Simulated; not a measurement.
# One shape, several levels: CHF3 (SMILES FC(F)F)

Wanted: a comparison of 6 runs (HF/STO-3G, B2PLYP/STO-3G, PBE0/STO-3G, UPBE/STO-3G, CCSDT/STO-3G, CCSD/STO-3G) of CHF3. 

The results are computed with an electronic-structure code.

55 further runs of the same task are left out: 7 that didn't finish, 48 set aside as unsound or not needed.

**Experimental background.**

Trifluoromethane (CHF₃), free molecule: measured properties

The values refer to the CHF₃ molecule in the gas, except for one set of distances and angles taken in the dense fluid. The rotational constant perpendicular to the symmetry axis is 10348.74 MHz, from a compilation of rotational spectroscopy [11]. Reference works give the electric dipole moment as 1.651 D [10], 1.65 D [9] and 5.51 × 10⁻³⁰ C m [8], which are the same value within rounding.

For the geometry, an earlier gas-phase electron diffraction experiment, quoted in a later paper, gave C–F = 1.3284 ± 0.0031 Å, H–C = 1.091 ± 0.014 Å and an F–C–F angle of 108.58 ± 0.44° [6]. A compiled value of that angle is 108.6° [7].

The later paper itself combined neutron and hard X-ray diffraction on the fluid around its critical point, at tens of bar and between about 25 and 60 °C. It found C–F = 1.327 Å and H–C = 1.088 Å, with nonbonded distances of 2.153 Å for F···F and 1.995 Å for H···F [6]. Both bond lengths agree with the electron diffraction results within the uncertainties of the latter. The angles in the fluid, F–C–F = 108.4° and H–C–F = 111.0°, were not refined directly but derived from the maxima of the distance distributions [6]. The H–C–F angle is about half a degree wider than exact threefold symmetry would allow with that F–C–F angle, so the two are better not imposed together on a rigid model.

The compiled first ionisation energy is 13.86 eV [1]. X-ray photoelectron spectroscopy of the free molecule gives core-level binding energies of 299.1 ± 0.2 eV for C 1s, from work of 1970, and 694.1 ± 0.2 eV for F 1s [5]. The mean static polarisability, obtained from the dielectric constant, is 3.97 × 10⁻⁴⁰ C² m² J⁻¹ [8]; it includes the vibrational (atomic) contribution and is therefore larger than a purely electronic polarisability.

Two compiled standard enthalpies of formation of the gas, −697.51 kJ/mol [2] and −695.4 kJ/mol [4], differ by 2.1 kJ/mol. The CF₃ deformation ν₃ is listed at 697 cm⁻¹ [12], an old value but close to the modern one of roughly 700 cm⁻¹.

The remaining values are doubtful. An older compiled heat of formation, −164.5 kcal/mol [3], is some 7 to 9 kJ/mol less negative than the two above. The atomisation enthalpy from the same work, 444.6 kcal/mol [3], is tied to that heat of formation and is therefore likely to be about 2 kcal/mol too small. Zero-point energy, roughly 16 kcal/mol in this molecule, also lowers the atomisation enthalpy relative to a static electronic calculation. The C–F stretching mode ν₂ is listed at 1117 cm⁻¹ [12], an old value well below the modern one of roughly 1140 cm⁻¹, and is a poor reference for a computed frequency.

Sources

[1] a printed reference work, on gas-phase proton affinities and ionisation energies
[2] a printed reference work, on standard thermodynamic data of inorganic and organic substances
[3] a printed reference work, on atomization energies and formation heats of organic molecules
[4] a printed reference work, on standard thermodynamic properties of carbon compounds
[5] a printed reference work, on core-level binding energies of small gas molecules
[6] "The structure of fluid trifluoromethane and methylfluoride" (2000, arXiv:cond-mat/0006157)
[7] a printed reference work, on bond angles and electron pair repulsion in molecules
[8] a printed reference work, on molecular polarisabilities and hyperpolarisabilities of small molecules
[9] a printed reference work, on gas-phase electric dipole moments of small molecules
[10] a printed reference work, on electric dipole moments of small molecules
[11] a printed reference work, on rotational energy levels of symmetric rotor molecules
[12] a printed reference work, on photoelectron spectra of fluoromethanes and halogenated ethane

The runs below aren't set against these values.

**1. The molecule**

The species is CHF3 (5 atoms), meant as a singlet with charge 0. SMILES: `FC(F)F`. The C2–F1 distance was set to 3.319 Å, away from the relaxed value. At this shape a bond of the SMILES string is far longer than usual.

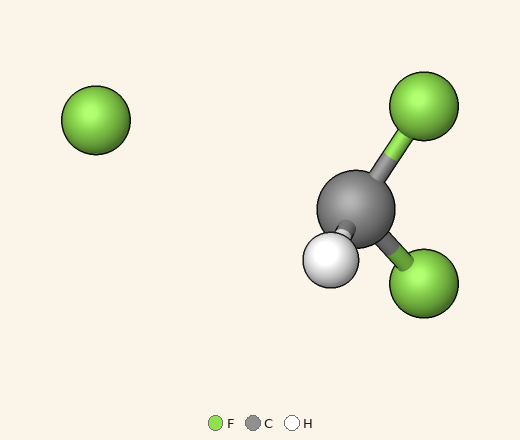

The structure, seen from a chosen angle (fluorine green, carbon grey, hydrogen white).

**2. The energy at HF/STO-3G (run 1)**

Input file input.yaml:

```yaml
crystal:
  periodic: [false, false, false]
  atoms:
    - {symbol: F, position_ang: [-1.697610, -0.912896, 2.677465]}
    - {symbol: C, position_ang: [0.018950, 0.054610, 0.006800]}
    - {symbol: F, position_ang: [1.042420, -0.774930, -0.157420]}
    - {symbol: F, position_ang: [-0.771270, -0.038770, -1.056390]}
    - {symbol: H, position_ang: [0.377570, 1.091490, 0.131950]}
basis:
  gaussian: {orbitals: STO-3G}
hamiltonian: {xc: hf}
accuracy: high
```

Started as:

```console
$ dft run input.yaml --threads 1 --pin off --max-ram 2610MiB --events-out events.jsonl --progress --plain --runs-dir runs
```

Standard output:

```text
Warning: RAYON_NUM_THREADS=1 ignored (pool sized by the plan → 1); use --threads N
Functional definition: HF
  name "HF"
  exchange = exact_x
  correlation = 0
353 factors; integrals over basis functions are off by at most 4.2e-8 eV
mean field evaluation 1: about -9015.1703 eV, gradient 3.6e1 eV
mean field evaluation 2: about -9015.2563 eV, gradient 3.6e1 eV
mean field evaluation 4: about -9019.2083 eV, gradient 1.2e1 eV
mean field evaluation 8: about -9019.2696 eV, gradient 1.2e1 eV
mean field evaluation 16: about -9025.7227 eV, gradient 6.6e-2 eV
mean field evaluation 32: about -9024.9013 eV, gradient 1.1e1 eV
mean field evaluation 64: about -9013.6334 eV, gradient 1.8e1 eV
mean field -9025.72312532 eV, -331.6892070005 hartree, gradient 2.9e-8 eV, S^2 0.000000; 2 other end points of the search recorded, 0 dependent functions left out
reference -9025.72312532 eV, -331.6892070005 hartree; 17, 17 occupied and 4, 4 virtual orbitals, 353 factors
Total energy: -9025.72312532 eV, -331.6892070005 hartree
```

Run time: 0.18 s. Hardware: 1 thread of Arm Neoverse V1, shared host.

**3. The energy at B2PLYP/STO-3G (run 2)**

Input file run.yaml:

```yaml
crystal:
  periodic: [false, false, false]
  atoms:
    - symbol: F
      position_ang: [-1.697610, -0.912896, 2.677465]
    - symbol: C
      position_ang: [0.018950, 0.054610, 0.006800]
    - symbol: F
      position_ang: [1.042420, -0.774930, -0.157420]
    - symbol: F
      position_ang: [-0.771270, -0.038770, -1.056390]
    - symbol: H
      position_ang: [0.377570, 1.091490, 0.131950]
basis:
  gaussian:
    orbitals: STO-3G
correlation:
  frozen_orbitals: {C: 1, F: 1, H: 0}
hamiltonian:
  xc: {name: B2PLYP}
accuracy: high
```

Started as:

```console
$ dft run run.yaml --threads 1 --pin off --max-ram 2610MiB --events-out events.jsonl --progress --plain --runs-dir runs
```

Standard output, cut to the lines that bear on the results:

```text
Warning: RAYON_NUM_THREADS=1 ignored (pool sized by the plan → 1); use --threads N
Functional definition: B2PLYP
  name "B2PLYP"
[...]
353 factors; integrals over basis functions are off by at most 4.2e-8 eV
[...]
mean field -9051.78504419 eV, -332.6469648537 hartree, gradient 1.1e-8 eV, S^2 0.000000; 4 other end points of the search recorded, 0 dependent functions left out; unrestricted orbitals would lower it
4 core orbitals not correlated: weight in the atoms' cores, before any rotation towards them, 1.000 or more for the frozen orbitals, at most 0.000 for the correlated occupied ones
reference -9051.78505735 eV, -332.6469653372 hartree; 13, 13 occupied and 4, 4 virtual orbitals, 353 factors
second order -16.26112683 eV of doubles, -0.00000000 eV of singles
Total energy: -9056.17556159 eV, -332.8083133921 hartree
```

Run time: 2.5 s. Hardware: 1 thread of Arm Neoverse V1, shared host; peak memory 0.099 GiB.

Runs 3 to 4 aren't shown in full; the table further down has their settings and results.

**4. The energy at CCSDT/STO-3G (run 5)**

Input file molecule.yaml:

```yaml
basis:
  gaussian:
    orbitals: STO-3G
crystal:
  periodic: [false, false, false]
  atoms:
    - symbol: F
      position_ang: [-1.697610, -0.912896, 2.677465]
    - symbol: C
      position_ang: [0.018950, 0.054610, 0.006800]
    - symbol: F
      position_ang: [1.042420, -0.774930, -0.157420]
    - symbol: F
      position_ang: [-0.771270, -0.038770, -1.056390]
    - symbol: H
      position_ang: [0.377570, 1.091490, 0.131950]
correlation:
  method: ccsdt
  frozen_orbitals: {C: 1, F: 1, H: 0}
accuracy: high
scf:
  omitted_lower_state_checks: [cluster_reference, increment]
```

Started as:

```console
$ dft run molecule.yaml --threads 1 --pin off --max-ram 2610MiB --events-out events.jsonl --progress --plain --runs-dir runs
```

Standard output:

```text
Warning: RAYON_NUM_THREADS=1 ignored (pool sized by the plan → 1); use --threads N
[... 13 lines left out ...]
4 core orbitals not correlated: weight in the atoms' cores, before any rotation towards them, 1.000 or more for the frozen orbitals, at most 0.000 for the correlated occupied ones
[... 83 lines left out ...]
WARN: these amplitudes may be one of several solutions (largest doubles amplitude 0.97, level shift 19.57 eV)
Total energy: -9036.45593559 eV, -332.0836305030 hartree
Checks for a lower state left out: cluster_reference, increment
```

Run time: 1.8 s. Hardware: 1 thread of Arm Neoverse V1, shared host.

**5. A single-point energy at CCSD/STO-3G (run 6)**

Changes to molecule.yaml since step 4:

```diff
@@ -1,4 +1 @@
-basis:
-  gaussian:
-    orbitals: STO-3G
 crystal:
@@ -16,4 +13,7 @@
       position_ang: [0.377570, 1.091490, 0.131950]
+basis:
+  gaussian:
+    orbitals: STO-3G
 correlation:
-  method: ccsdt
+  method: ccsd
   frozen_orbitals: {C: 1, F: 1, H: 0}
```

Started as:

```console
$ dft run molecule.yaml --threads 1 --pin off --max-ram 2610MiB --events-out events.jsonl --progress --plain --runs-dir runs
```

Standard output:

```text
Warning: RAYON_NUM_THREADS=1 ignored (pool sized by the plan → 1); use --threads N
[... 13 lines left out ...]
4 core orbitals not correlated: weight in the atoms' cores, before any rotation towards them, 1.000 or more for the frozen orbitals, at most 0.000 for the correlated occupied ones
[... 60 lines left out ...]
WARN: these amplitudes may be one of several solutions (largest doubles amplitude 0.92, level shift 19.57 eV)
Total energy: -9035.95456183 eV, -332.0652053572 hartree
Checks for a lower state left out: cluster_reference, increment
```

Wall time 0.44 s (1 thread of Arm Neoverse V1, shared host).

**6. Overview of the runs**

```
run          level  frozen core orbitals  energy (Eh)  wall time
  1      HF/STO-3G                     –  -331.689207     0.18 s
  2  B2PLYP/STO-3G                     4  -332.808313      2.5 s
  3    PBE0/STO-3G                     –  -332.846798      1.8 s
  4    UPBE/STO-3G                     –  -332.869667      7.2 s
  5   CCSDT/STO-3G                     4  -332.083631      1.8 s
  6    CCSD/STO-3G                     4  -332.065205     0.44 s
```

**7. Summary of results**

```
                                          quantity          value
                               run 6: total energy  -332.06521 Eh
run 6: correlation energy (4 core orbitals frozen)     -376.0 mEh
                              run 6: T1 diagnostic          0.025
```

In words: Below the HF energy at the same shape and in the same basis (STO-3G): CCSDT -394.4 mEh; CCSD -376.0 mEh. Totals of different functionals can't be ranked against each other. In runs 2, 5, 6 the log says that unrestricted orbitals would lower the reference, so the values rest on an unstable closed-shell determinant (other closed-shell runs at this shape may share the fault). In runs 1, 2, 3, 4, 5, 6 the basis is minimal, so the values are rough. In runs 1, 2, 3, 6 a closed-shell determinant meets a far-stretched bond, which it describes badly. Spin contamination of the reference: run 4 ⟨S²⟩ = 0.94. Where it is this large, the reference is a mixture of spin states, and values that rest on it are in doubt. All runs together took 14 s, the longest 7.2 s.
